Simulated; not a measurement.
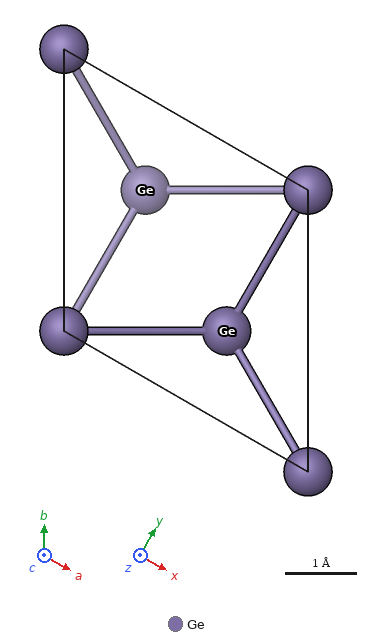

A scan of a crystal of Ge (P6_3/mmc): the cell is strained along x and oppositely along y, with the atoms kept at their fractional coordinates. x, y and z are the Cartesian axes of the input. The picture shows the reference cell. Style: ball-and-stick. Shown: the cell of the calculation, repeated 1 × 1 × 1 with one cell outlined, along the c axis.

Theory: DFT r2SCAN, scalar-relativistic, plane waves, PAW. (plane-wave cutoff 500 eV; k-point mesh 12 × 12 × 4; occupations gaussian; smearing width 0.03 eV; no spin polarisation). Energies (free energies at the smearing named) are counted from the relaxed crystal.

```
Ge
1.0
     4.00346    0.00000    0.00000
    -2.00173    3.46709    0.00000
     0.00000    0.00000   13.15265
Ge
8
Direct
  0.00000 0.00000 0.40684
  0.00000 0.00000 0.59316
  0.00000 0.00000 0.90684
  0.00000 0.00000 0.09316
  0.33333 0.66667 0.34412
  0.66667 0.33333 0.65588
  0.66667 0.33333 0.84412
  0.33333 0.66667 0.15588
```

**Give the energy at each point (the strain: −0.060, −0.045, −0.030, 0.000, 0.015, 0.045, 0.060).**

| strain | ΔE (meV/atom) |
| --- | --- |
| −0.060 | 74.4 |
| −0.045 | 42.0 |
| −0.030 | 18.7 |
| 0.000 | 0.0 |
| 0.015 | 4.7 |
| 0.045 | 42.8 |
| 0.060 | 76.5 |

The lowest computed point lies at the strain 0.00 (0.0 meV/atom). At the ends of the scan the energy is 74.4 meV/atom (−0.06) and 76.5 meV/atom (0.06). The distortion takes the space group from P6_3/mmc to Cmcm. At the strain −0.06 the cell of the drawing goes a 4.003 → 3.763 Å, b 4.003 → 4.129 Å, γ 120.0° → 117.1°. The band gap on the mesh, 0.27 eV in the reference, closes at −0.06, 0.045, 0.06.

As a plot:

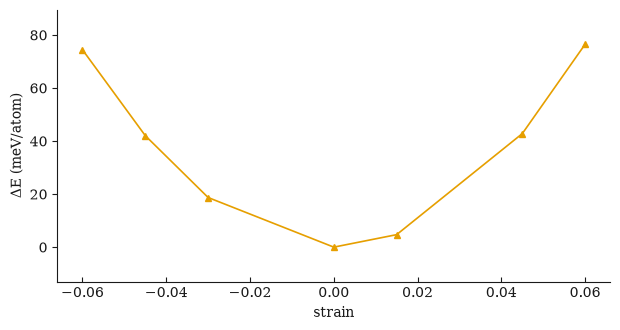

Timing: 7 of the runs behind this (r2SCAN single point; inputs of 8 atoms) needed 56 s to 1.9 min of wall time each (median 78 s), on 2 threads of Arm Neoverse V1. Launch command: `dft run input.yaml --threads 2 --pin off --max-ram 5120MiB --backend cpu --events-out ev --progress --plain --runs-dir out`. The hosts were shared with other jobs. The program was a development build.
